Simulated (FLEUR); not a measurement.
**Energy of Cd along an even scaling of the cell**

System: Cd (1 atom in the cell).
Method: Kohn-Sham DFT of a periodic cell, PBE, all-electron, no spin polarisation (FLEUR MaX-R8.1 (later development tree)).

The 7 runs differ only in the geometry, by an even scaling of the cell at fixed fractional positions. The structure derives from a Materials Project entry.

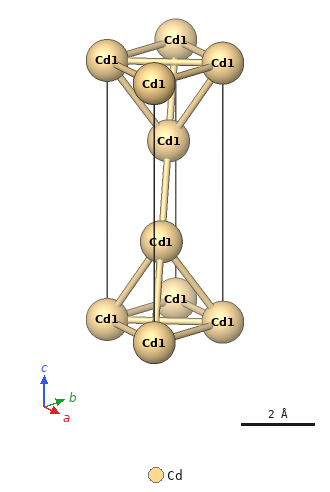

Figure 1. The structure of run 4 (ball-and-stick view of the cell 3 times as large as that of the calculation, set on its symmetry axes, seen slightly off an axis; atoms are numbered from 1 in the order of the input).

## Input of run 4
```
<?xml version="1.0" encoding="UTF-8" standalone="no"?>
<fleurInput fleurInputVersion="0.39">
   <comment>
      Cd                                                                                                  
   </comment>
   <calculationSetup>
      <cutoffs Kmax="3.8" Gmax="11.8" GmaxXC="11.8" numbands="0"/>
      <scfLoop itmax="60" minDistance="0.00001" maxIterBroyd="15" imix="Anderson" alpha="0.05" precondParam="0.0" spinf="2.0" sdNocoIR="T"/>
      <coreElectrons ctail="T" frcor="F" kcrel="0" coretail_lmax="0"/>
      <xcFunctional name="pbe" relativisticCorrections="F"/>
      <magnetism jspins="1"/>
      <soc l_soc="F" theta="0.0" phi="0.0" spav="F"/>
      <expertModes spex="0" secvar="F"/>
      <geometryOptimization l_f="T" forcealpha="1.0" forcemix="BFGS" epsdisp="0.0005" epsforce="0.0002"/>
      <ldaU l_linMix="F" mixParam="0.05" spinf="1.0"/>
   </calculationSetup>
   <cell>
      <bzIntegration valenceElectrons="20.0" mode="hist" fermiSmearingEnergy="0.00183747">
         <kPointListSelection listName="default-1"/>
         <!-- k-points included here -->
         <xi:include xmlns:xi="http://www.w3.org/2001/XInclude" href="kpts.xml"> </xi:include>
      </bzIntegration>
      <!-- symmetry operations included here -->
      <xi:include xmlns:xi="http://www.w3.org/2001/XInclude" href="sym.xml"> </xi:include>
      <bulkLattice scale="1.0">
         <bravaisMatrix>
            <row-1>    3.0387346967079210     1.7544142951717505     4.6284824053308711</row-1>
            <row-2>   -3.0387346967079210     1.7544142951717505     4.6284824053308711</row-2>
            <row-3>    0.0000000000000000    -3.5088285903435010     4.6284824053308711</row-3>
         </bravaisMatrix>
      </bulkLattice>
   </cell>
   <atomSpecies>
      <species name="Cadmium (Cd)" element="Cd" atomicNumber="48">
         <mtSphere radius="2.63" gridPoints="879" logIncrement="0.015"/>
         <atomicCutoffs lmax="11" lnonsphr="8"/>
         <electronConfig flipSpins="F">
            <coreConfig>(1s1/2) (2s1/2) (2p1/2) (2p3/2) (3s1/2) (3p1/2) (3p3/2) (3d3/2) (3d5/2)</coreConfig>
            <valenceConfig>(4s1/2) (4p1/2) (4p3/2) (5s1/2) (4d3/2) (4d5/2)</valenceConfig>
         </electronConfig>
         <energyParameters s="5" p="5" d="4" f="4"/>
         <lo type="SCLO" l="0" n="4" eDeriv="0"/>
         <lo type="SCLO" l="1" n="4" eDeriv="0"/>
         <lo type="SCLO" l="1" n="4" eDeriv="1"/>
         <lo type="SCLO" l="2" n="4" eDeriv="2"/>
         <lo type="SCLO" l="3" n="4" eDeriv="2"/>
      </species>
   </atomSpecies>
   <atomGroups>
      <atomGroup species="Cadmium (Cd)">
         <relPos label="                   1">.0000000000 .0000000000 .0000000000</relPos>
         <force calculate="T" relaxXYZ="TTT"/>
      </atomGroup>
   </atomGroups>
   <output dos="F" band="F" slice="F">
      <checks vchk="F" cdinf="F"/>
      <bandDOS minEnergy="-.5*Htr" maxEnergy="0.5*Htr" sigma="0.015" storeEVData="T"/>
      <vacuumDOS vacdos="F" integ="F" star="F" nstars="0" locx1="0.0" locy1="0.0" locx2="0.0" locy2="0.0" nstm="0" tworkf="0.0"/>
      <unfoldingBand unfoldBand="F" supercellX="1" supercellY="1" supercellZ="1"/>
      <plotting iplot="0" polar="F">
         <plot TwoD="T" vec1="  1.0  0.0  0.0" vec2="  0.0  1.0  0.0" vec3="  0.0  0.0  1.0" zero="  0.0  0.0  0.0" file="plot"/>
      </plotting>
      <chargeDensitySlicing numkpt="0" minEigenval="0.0" maxEigenval="0.0" nnne="0" pallst="F"/>
      <specialOutput eonly="F"/>
      <moessbauerParams electricFieldGradient="T" isomerShift="T" coreHyperfine="T" valenceHyperfine="T"/>
      <magneticCircularDichroism mcd="F" energyLo="-10.0" energyUp="0.0"/>
   </output>
  <!-- We include the file relax.xml here to enable relaxations (see documentation) -->
  <xi:include xmlns:xi="http://www.w3.org/2001/XInclude" href="relax.xml"> <xi:fallback/> </xi:include>
</fleurInput>
```

Command:
```bash
inpgen -f crystal.txt -profile fastHighL; fleur_MPI
```

Run 3 has the same physical settings and fractional positions; its lattice vectors (Å) are:
```
   1.597237    0.922165    2.432849
  -1.597237    0.922165    2.432849
   0.000000   -1.844330    2.432849
```

## Results, with one run withheld

| run | volume per atom (Å³) | free energy per atom, from the lowest run given (meV) |
| --- | --- | --- |
| 1 | 20.623 | 37.63 |
| 2 | 21.062 | 23.41 |
| 3 | 21.500 | ? |
| 4 | 21.939 | 5.81 |
| 5 | 22.378 | 1.64 |
| 6 | 22.817 | 0.00 |
| 7 | 23.255 | 0.79 |

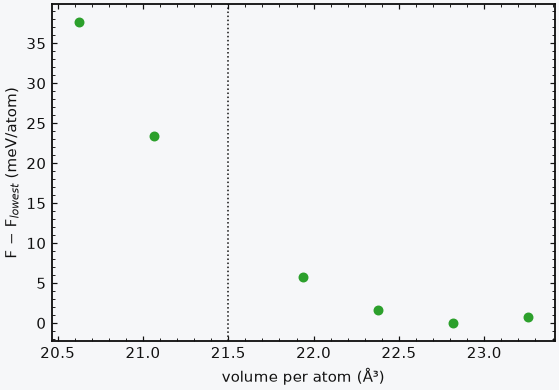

Figure 2. Free energy per atom of the runs given; the dotted line marks run 3.

Fit the runs given and predict run 3.

A cubic polynomial in V^(−2/3) (the Birch–Murnaghan form), fitted to the 6 runs given, misses them by at most 0.03 meV per atom. With x = V^(−2/3) − 0.12744 Å⁻², it reads F = 5.2934 + 3148 x + 4.7538e+05 x² + 2.1078e+06 x³ (meV per atom). At run 3 it gives 12.97 meV per atom, and the run itself gives 12.94. The fit has its minimum at 22.887 Å³ per atom, where V d²F/dV² gives 43.5 GPa. Cell shape and fractional positions are held, so this is the stiffness under even scaling; the relaxed bulk modulus wasn't computed.

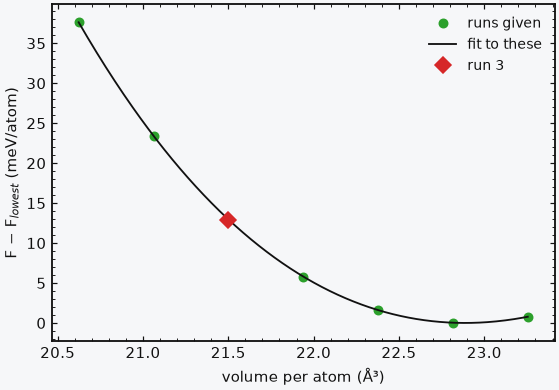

Figure 3. The fit and the withheld run.

## Output (run 3)
```
Welcome to FLEUR        (www.flapw.de)
      MaX-Release 8.1          (www.max-centre.eu)

 ========== k-point set info ==========
 Selected k-point list: default-1
 k-point list type: mesh
 10 x 10 x 10
 Number of k points: 116

 ------------Calculation Setup---------------------------
 Number of MPI-tasks      :            1
 Number of PE/node        :            1
 Number of OMP-threads    :            1
 Most efficient MPI parallelization for:
           1           2           4          29          58         116
 Additional eigenvalue parallelization possible
 Number of basis functions:          179
 Approximate size of matrices (H+S) per k-point:         0.000 GB
 --------------------------------------------------------

 Iteration:     1   Distance:       5.57228653 me/bohr^3

 Iteration:     2   Distance:       5.06581958 me/bohr^3

 Iteration:     3   Distance:       2.78567712 me/bohr^3

 Iteration:     4   Distance:       0.47622013 me/bohr^3

 Iteration:     5   Distance:       0.58419512 me/bohr^3

 Iteration:     6   Distance:       0.13675760 me/bohr^3

 Iteration:     7   Distance:       0.05125064 me/bohr^3

 Iteration:     8   Distance:       0.00436922 me/bohr^3

 Iteration:     9   Distance:       0.00347592 me/bohr^3

 Iteration:    10   Distance:       0.00029237 me/bohr^3

 Iteration:    11   Distance:       0.00007815 me/bohr^3

 Iteration:    12   Distance:       0.00005175 me/bohr^3

 Iteration:    13   Distance:       0.00000713 me/bohr^3

 ********************************************************************
 Run finished successfully
 Stop message:
   all done
 ********************************************************************
```

Wall times: PBE equation of state (6 runs), 17 to 20 s each; PBE single point, 47 s. They ran on one thread of Intel Xeon Platinum 8488C (Sapphire Rapids). The times give a sense of scale, and aren't a controlled comparison. The hosts were shared, so the times are rough.
